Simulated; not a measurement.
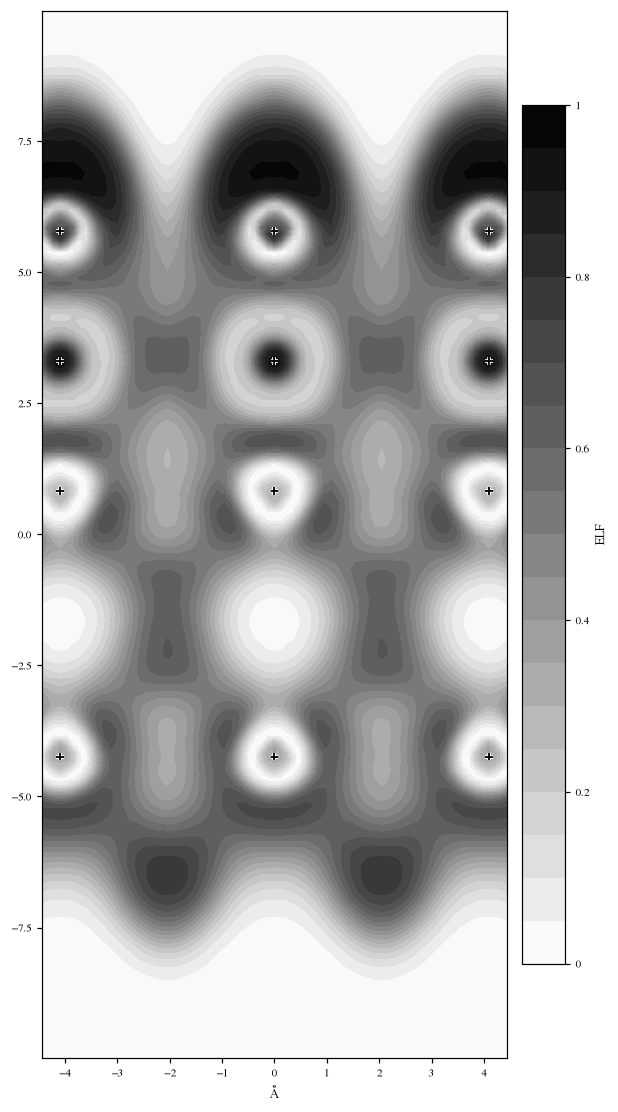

The electron localisation function on a plane through atoms (crosses mark nuclei in the plane).

Theory: DFT PBE, scalar-relativistic, plane waves, PAW.

Candidates:
A. LiSi, a = 4.27 Å, b = 4.27 Å, c = 11.54 Å, α = 90.00°, β = 90.00°, γ = 120.00°. Space group R-3m; a cell that goes back to a database of computed crystals (as listed there, or changed since), not necessarily the ambient phase.
B. Al$_{8}$Cu$_{3}$ (slab), a = 4.09 Å, b = 4.09 Å, c = 26.69 Å, α = 90.00°, β = 90.00°, γ = 60.00°. Computed without spin polarisation.

Question: Which system is this?

Answer: Candidate B: Al$_{8}$Cu$_{3}$ on the (010) plane of the calculation cell, a cut from vacuum to vacuum, which holds Al and Cu. Al–Cu (2.49 Å): the ELF peaks at about 0.70 between the atoms.

Wall times: PBE cell relaxation (4 atoms), 50 s on 2 threads of AMD EPYC 7R43 (Zen 3); PBE relaxation (11 atoms), 2.4 min on one thread of Intel Xeon 6975P-C (Granite Rapids). Each time covers all that its run computed. The hosts were shared, and the program was a development build.
